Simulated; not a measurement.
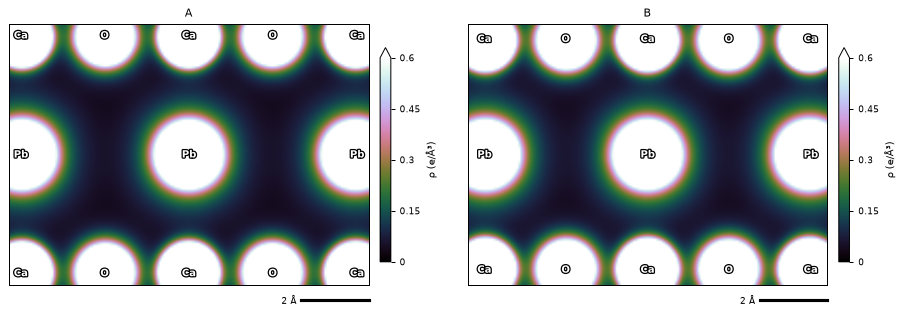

Ca₃PbO. The valence pseudo-density of two cells that differ in size, on the (011) plane of each (indices in the axes of the calculation cell), at one length scale and on one colour scale: A has 24.9 Å³ an atom and B 22.8.

Space group Pm-3m.

All numbers below come from DFT r2SCAN, scalar-relativistic, plane waves, PAW.

In a PAW calculation such maps are meaningful between the atoms, not at the nuclei.

What changes from the larger cell to the smaller?

Answer. From the larger cell to the smaller, Ca–Pb goes from 3.53 to 3.43 Å, and the density at its midpoint from 0.12 to 0.13 e/Å³; Ca–O goes from 2.50 to 2.42 Å, and the density at its midpoint from 0.2 to 0.24 e/Å³; the pressure goes from −4.5 to −0.4 GPa.

Run times: of two timed runs behind this (r2SCAN single point; inputs of 5 atoms), the shorter took 5.4 s of wall time and the longer 5.7 s, on 2 threads of Intel Xeon 6975P-C (Granite Rapids). The hosts were shared with other jobs. The program was a development build.
